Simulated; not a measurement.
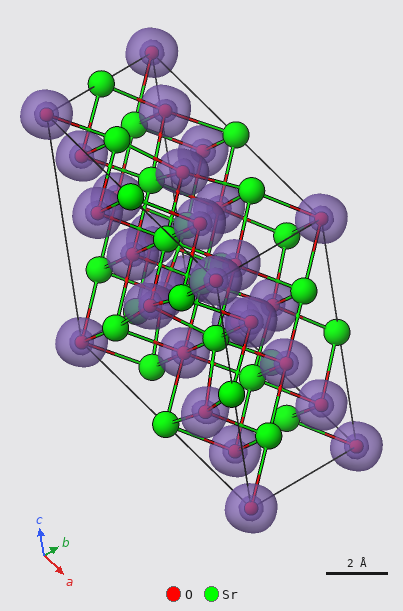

Figure. Sr15O17 (cell charge +2, with a compensating background) (cell with a defect). Isosurface of the ELF at 0.75 (purple), seen slightly off an axis. Only the valence region is drawn (cores and ρ < 0.01 e/Å³ removed). Sticks mark near contacts.

Method: DFT PBE, scalar-relativistic, plane waves, PAW.

Core electrons are frozen (PAW), and the valence fields are smoothed inside the atomic spheres.

The calculation's input:

```
crystal:
  lattice:
    - [-5.1949040414, 5.1949040414, 5.1949040414]
    - [5.1949040414, -5.1949040414, 5.1949040414]
    - [5.1949040414, 5.1949040414, -5.1949040414]
  atoms:
    - { symbol: O, position: [0.5, 0.75, 0.25] }
    - { symbol: Sr, position: [0.5, -0.0030572786, 0.0030572786] }
    - { symbol: Sr, position: [0.5, 0.25, 0.75] }
    - { symbol: Sr, position: [0.7469427214, 0.5030572786, 0.25] }
    - { symbol: Sr, position: [0.5, 0.5030572786, 0.4969427214] }
    - { symbol: Sr, position: [0.7469427214, 0.75, 0.0030572786] }
    - { symbol: Sr, position: [0.7469427214, -0.0030572786, 0.7438854427] }
    - { symbol: Sr, position: [0.0, 0.25, 0.25] }
    - { symbol: Sr, position: [0.7469427214, 0.2438854427, 0.4969427214] }
    - { symbol: Sr, position: [0.0061145573, 0.5030572786, 0.0030572786] }
    - { symbol: Sr, position: [0.0, 0.75, 0.75] }
    - { symbol: Sr, position: [0.2530572786, -0.0030572786, 0.25] }
    - { symbol: Sr, position: [-0.0061145573, -0.0030572786, 0.4969427214] }
    - { symbol: Sr, position: [0.2530572786, 0.2561145573, 0.0030572786] }
    - { symbol: Sr, position: [0.2530572786, 0.5030572786, 0.7561145573] }
    - { symbol: Sr, position: [0.2530572786, 0.75, 0.4969427214] }
    - { symbol: O, position: [0.5, 0.480769154, -0.019230846] }
    - { symbol: O, position: [0.5, 0.75, 0.75] }
    - { symbol: O, position: [0.5, 0.019230846, 0.519230846] }
    - { symbol: O, position: [0.75, 0.25, 0.0] }
    - { symbol: O, position: [0.5, 0.25, 0.25] }
    - { symbol: O, position: [0.75, 0.5, 0.75] }
    - { symbol: O, position: [0.769230846, 0.75, 0.519230846] }
    - { symbol: O, position: [0.0, 0.0, 0.0] }
    - { symbol: O, position: [0.769230846, 0.019230846, 0.25] }
    - { symbol: O, position: [0.0, 0.25, 0.75] }
    - { symbol: O, position: [0.0, 0.5, 0.5] }
    - { symbol: O, position: [0.230769154, 0.75, -0.019230846] }
    - { symbol: O, position: [0.0, 0.75, 0.25] }
    - { symbol: O, position: [0.25, 0.0, 0.75] }
    - { symbol: O, position: [0.25, 0.25, 0.5] }
    - { symbol: O, position: [0.230769154, 0.480769154, 0.25] }
  host:
    lattice:
      - [0.0, 2.5974520207, 2.5974520207]
      - [2.5974520207, 0.0, 2.5974520207]
      - [2.5974520207, 2.5974520207, 0.0]
    atoms:
      - { symbol: Sr, position: [0.5, 0.5, 0.5] }
      - { symbol: O, position: [0.0, 0.0, 0.0] }
total_charge: 2
basis:
  ecutwfc: 420
  xc_grid: 2
kpoints:
  mp_grid: { grid: [2, 2, 2], shift: [0.5, 0.5, 0.5] }
hamiltonian:
  xc: pbe
scf:
  occupations: { method: gaussian, width: 0.01 }
output:
  forces: true
  stress: false
  eigenvalues: true
  charged_corrections:
    defect_position: [0.5, 0.75, 0.25]
    epsilon: [[20.9683, 0.0, 0.0], [0.0, 20.9683, 0.0], [0.0, 0.0, 20.9683]]
  write_density: true
  write_potential: true
  elf: true
  volumetric_format: npy
relax:
  adjacent_minimum: "off"
  f_tol: 0.025
  max_steps: 45
```

Command:

```sh
dft run input.yaml --threads 4 --pin off --max-ram 6144MiB --backend cpu --events-out ev --progress --plain --runs-dir out
```

The fields are those of the relaxed geometry.

Question: Identify the bonds, lone pairs and shells in this picture.

Answer: The surface consists of 17 regions wrapped around O (the valence shell of each), counted in one cell of 32 atoms. Any copies at cell faces, edges or corners count once.

Values along the shortest contacts:
Sr–O (2.39 Å): the ELF is about 0.15 at the midpoint: no localised pair shows between them. Sr–O (2.56 Å): the ELF is about 0.10 at the midpoint (no localised pair shows between them).

Question: Does the calculation make it a metal, or give it a gap?

Answer: It has no gap at the Fermi level at this level of theory.

Cost: the PBE relaxation behind this (32 atoms in its input) took 19 s on 4 threads of Intel Xeon Platinum 8488C (Sapphire Rapids), with a peak memory of 1.3 GiB. The machine was shared, and the program was a development build.
